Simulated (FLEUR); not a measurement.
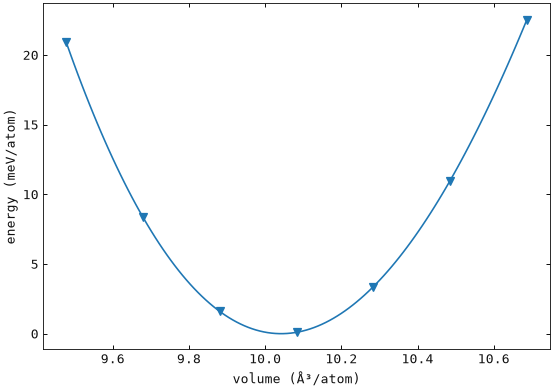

The plot gives the computed energy against volume.

How it was computed, with FLEUR MaX-R8.1 (later development tree): all-electron LAPW DFT, no spin polarisation; energies at scaled volumes of the given cell, shape and fractions fixed, counted from the fit's minimum, third-order Birch-Murnaghan fit. Level: PBE.

For which of these solids was it computed?
A. ZnCu, Pm-3m (No. 221)
B. ScB₂, P6/mmm (No. 191)
C. CdSe, F-43m (No. 216)
D. Cu, P6_3/mmc (No. 194)

Answer. B, ScB₂: energy from 0.10 meV/atom to 22.55 meV/atom, V0 10.04 Å³/atom, B0 193 GPa. The others give: ZnCu, energy from −0.06 meV/atom to 34.51 meV/atom, V0 13.04 Å³/atom, B0 114 GPa; Cu, energy from 0.26 meV/atom to 68.23 meV/atom, V0 11.98 Å³/atom, B0 139 GPa; CdSe, energy from 0.25 meV/atom to 35.93 meV/atom, V0 29.75 Å³/atom, B0 44.8 GPa.

For Cu, limits of the calculation: the atomic fractions, and in a volume scan the shape, are frozen while scaling, which makes layered, chain and framework solids too stiff.

For ScB₂, limits of the calculation: the atomic fractions, and in a volume scan the shape, are frozen while scaling, which makes layered, chain and framework solids too stiff.
